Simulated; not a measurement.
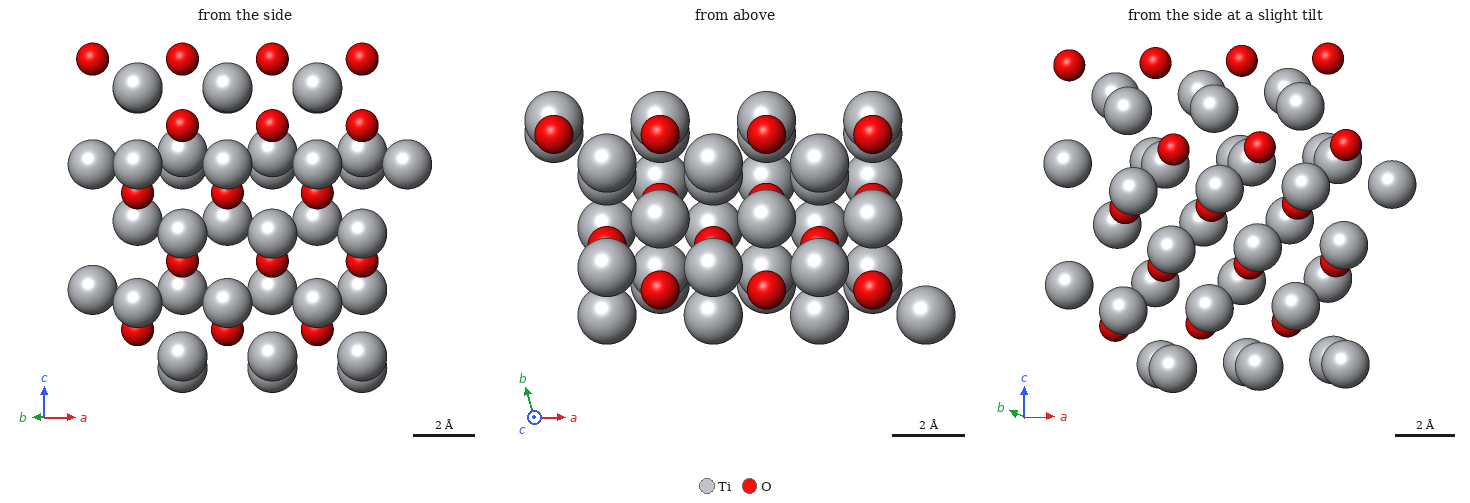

A spheres-only picture of a periodic slab, seen from the side, from above and from the side at a slight tilt. The surface normal points up in side views; the vacuum is left out. 3×1 cells are drawn in the plane, with atoms at the edges repeated.

The cell holds 10 Ti, 5 O. The slab was cut from bulk Ti2O (P-3m1).

Question: Read the thickness off the scale bar.

Answer: About 10 Å from the lowest to the highest atom.

Question: Give the Miller indices of the face.

Answer: (0 1 1).

Theory: DFT PBE, scalar-relativistic, plane waves, PAW. Numerical settings: an energy cutoff of 420 eV, k-point mesh 12×7×1, Gaussian smearing of 0.1 eV, no spin polarisation.

Question: Predict the work functions of both surfaces.

Answer: 4.13 eV at the top and 4.29 eV at the bottom.

The structure comes from a structure as deposited in the Crystallography Open Database, from which, or from its relaxed cell, a slab was cut. The atoms were relaxed in a fixed cell with the program, DFT PBE, scalar-relativistic, plane waves, PAW.

Timing: the PBE relaxation behind this (15 atoms in its input) took 20 min (wall time) on 2 threads of Arm Neoverse V2, with a peak memory of 1.6 GiB. Command: `dft run input.yaml --threads 2 --pin off --max-ram 5120MiB --backend cpu --events-out ev --progress --plain --runs-dir out`. The host was shared, and the program was a development build.
